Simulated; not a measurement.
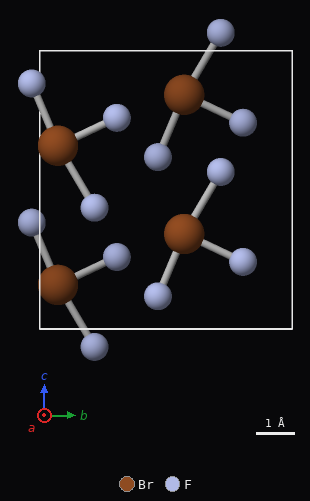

Starting frame of a dynamics run of a 16-atom cell of BrF$_{3}$ (set up in Cmc2_1). Style: ball-and-stick. Shown: the simulation cell, along the a axis.

Method: DFT PBE+D3(BJ), scalar-relativistic, plane waves, PAW.

Input file:
```yaml
crystal:
  lattice:
    - [5.332657937, 0.0, 0.0]
    - [0.0, 0.0, 6.6460068062]
    - [0.0, -7.3292692813, 0.0]
  atoms:
    - { symbol: Br, position: [0.5, 0.072, 0.1585] }
    - { symbol: Br, position: [0.0, 0.072, 0.6585] }
    - { symbol: Br, position: [0.5, 0.572, 0.8415] }
    - { symbol: Br, position: [0.0, 0.572, 0.3415] }
    - { symbol: F, position: [0.5, 0.968, 0.3823] }
    - { symbol: F, position: [1.0, 0.968, 0.8823] }
    - { symbol: F, position: [0.5, 0.468, 0.6177] }
    - { symbol: F, position: [0.0, 0.468, 0.1177] }
    - { symbol: F, position: [0.5, 0.2168, 0.9358] }
    - { symbol: F, position: [0.0, 0.2168, 0.4358] }
    - { symbol: F, position: [0.5, 0.7168, 0.0642] }
    - { symbol: F, position: [0.0, 0.7168, 0.5642] }
    - { symbol: F, position: [0.5, 0.3052, 0.2588] }
    - { symbol: F, position: [0.0, 0.3052, 0.7588] }
    - { symbol: F, position: [0.5, 0.8052, 0.7412] }
    - { symbol: F, position: [0.0, 0.8052, 0.2412] }
basis:
  ecutwfc: 420
kpoints:
  mp_grid: { grid: [2, 2, 2], shift: [0.5, 0.5, 0.5] }
hamiltonian:
  xc: pbe
  dispersion: d3bj
scf:
  occupations: { method: fermi_dirac, width: 0.0388 }
  lower_state_search: "off"
  convergence: { dr2_threshold: 1.0e-07 }
output:
  forces: true
  stress: true
md:
  timestep: 2.0
  n_steps: 49
  ensemble: nvt_langevin
  temperature: 450.0
  initial_velocities: maxwell_boltzmann
  seed: 88460
  friction: 0.05
```

Run as
```bash
dft run input.yaml --threads 4 --pin off --max-ram 5120MiB --backend cpu --events-out ev --progress --plain --runs-dir out
```

### Predict how the run goes.

The mean temperature in the second half is 456 K (standard deviation 73 K). The potential energy in the second half lies on average 14.6 meV per atom above the first frame. The mean pressure there is 1.9 GPa. Root-mean-square distances from the starting positions over the second half, with the common drift of all atoms taken out: F 0.20 Å, Br 0.16 Å. The heavy atoms stay within a fraction of a molecule's size of their starting places; so short a run doesn't tell a liquid from a solid.

Along the run (each row but the first and the last is the mean over the interval that it begins):

```tsv
time (fs)	potential energy (meV/atom)	T (K)	p (GPa)
0.0	0.0	422	6.2
8.0	-2.9	529	2.7
16.0	6.6	369	0.0
24.0	13.5	431	-1.4
32.0	22.9	474	-1.6
40.0	28.8	472	0.3
48.0	29.0	550	2.0
56.0	16.1	518	2.7
64.0	5.5	404	1.8
72.0	5.7	396	1.4
80.0	14.0	426	1.6
88.0	16.2	510	1.6
96.0	23.0	374	1.7
```

The paths of the atoms, magnified 2 times:

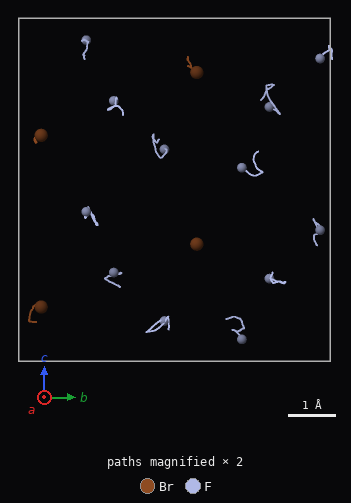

Cost: 2.7 min on 4 threads of Arm Neoverse N1, with other jobs on the host, peak memory 0.63 GiB.
